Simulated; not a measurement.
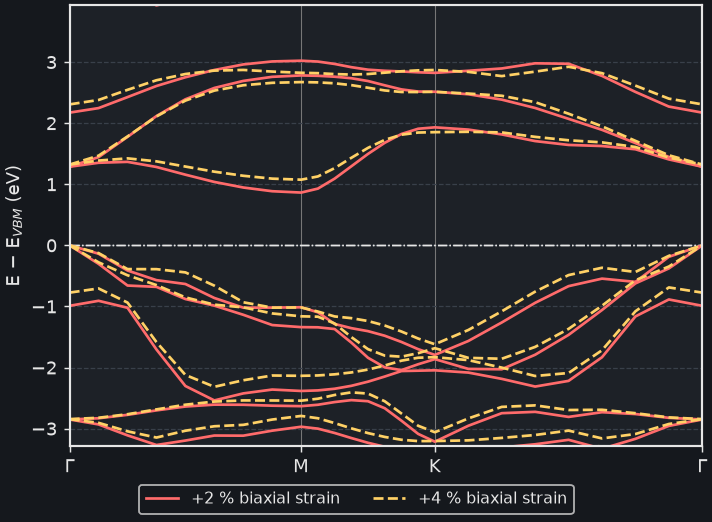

Band structures of ZrSeS (slab), 3 atoms in the cell, in two conditions, on a common k axis. Each is counted from its own valence-band top. Level of theory: DFT PBE+D3(BJ), scalar-relativistic, plane waves, PAW, no spin polarisation.

What does the change do to the gap?

With +2 % biaxial strain the gap along the path is 0.86 eV, indirect; with +4 % biaxial strain the gap along the path is 1.08 eV, indirect. The change is 0.21 eV from the first to the second.

The top valence band spans 1.8 eV in the first set and 1.6 eV in the second.

Time and hardware: of two timed runs behind this (PBE+D3(BJ) relaxation; inputs of 3 atoms), the shorter needed 38 s of wall time and the longer 58 s, on one thread (processor not recorded). The program was a development build.
